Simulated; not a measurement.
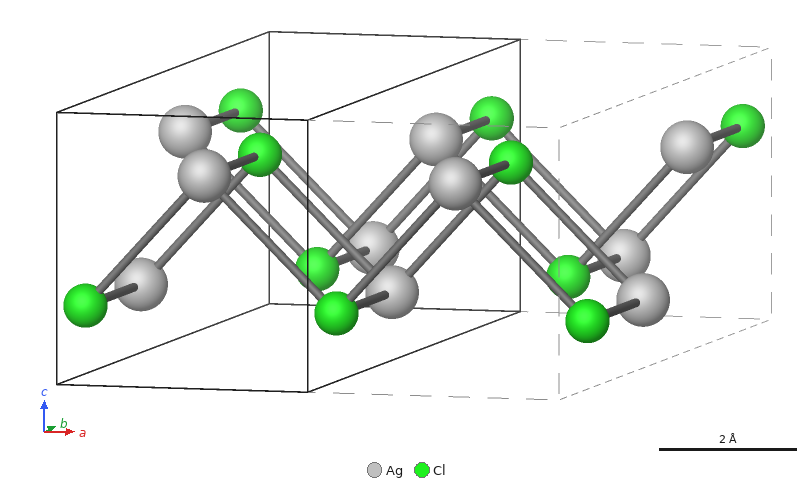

View slightly off an axis, drawn as a ball-and-stick model. A 2×1×1 array of cells is drawn; the conventional unit cell has the solid edges. Cell: a = 3.815 Å, b = 11.331 Å, c = 4.001 Å, α = 90.00°, β = 90.00°, γ = 90.00°.

Characterise what is shown.

- It has the composition AgCl.
- It takes space group Cmcm (No. 63) on a base-centred orthorhombic lattice.
- It has 8 atoms to the cell (4 Ag, 4 Cl).
- Each Ag has five Cl in a distorted square pyramidal arrangement at about 2.8 to 3.0 Å. The neighbours of Cl are five Ag in a distorted square pyramidal arrangement at about 2.8 to 3.0 Å. Not all metal-metal contacts are counted.
- The bonds build AgCl layers parallel to (010).

Starting structure: a structure listed in the Materials Project. The cell was then strained or its atoms displaced on purpose. The program was used for an electronic-structure calculation on it.

At this level of theory the cell isn't at rest (stretched, at -5 GPa), so its distances can differ from those at equilibrium, the more so the softer the solid.

A run of the calculation behind this (4 atoms in its input) took 33 s of wall time on one thread of Arm Neoverse V1, with a peak memory of 0.87 GiB. Command: `dft run input.yaml --threads 1 --pin off --max-ram 6144MiB --backend cpu --events-out ev --progress --plain --runs-dir out`. The host was shared with other jobs. The program was a development build.
